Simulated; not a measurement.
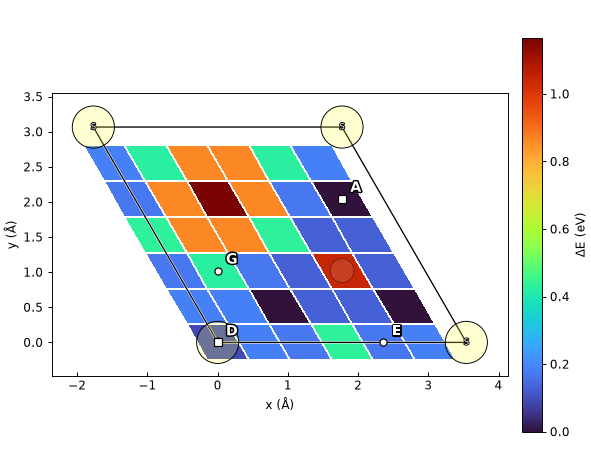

C on a two-dimensional sheet of PtS₂ (1T type) (3 atoms of substrate and one adsorbate in a 1 × 1 cell). 
- C is moved over the surface cell; relaxed at each place: the height of the adsorbate's atoms; substrate rigid; the origin of the map has the adsorbate above S3.
- Places are given modulo a cell vector. The map is drawn in real space over the plane of the surface.
- The grid has 6 × 6 points; 10 points were computed and 26 follow by symmetry.
- Energies are in eV, from the lowest grid point.
- Energies and slopes of some neighbouring points disagree (a jump in structure or state, or too coarse a mesh). The magnetic moment jumps between some neighbouring points. With one adsorbate in each 1 × 1 cell, its nearest image is 3.5 Å away, so neighbouring adsorbates interact.
- The calculation used DFT PBE+D3(BJ), scalar-relativistic, plane waves, PAW. Settings: cutoff 420 eV, k-mesh 9×9×1, gaussian smearing 0.05 eV, spin-polarised.

The picture shows one coloured cell a grid point, labelled circles for the atoms of the top layer and small ones for the second layer, the outline of one cell of the plane, lettered points.

Question: Rank the lettered points by energy, lowest first.

Answer: A (0.00 eV), D (0.09 eV), E (0.17 eV), G (0.43 eV).

PAW datasets: the set soft_1.

Timing: a run of the calculation behind this (4 atoms in its input) needed 21 min of wall time on one thread of Intel Xeon Platinum 8488C (Sapphire Rapids). Command: `dft run input.yaml --threads 1 --pin off --max-ram 3072MiB --backend cpu --events-out ev --progress --plain --runs-dir out`. The host was shared with other jobs. The program was a development build.
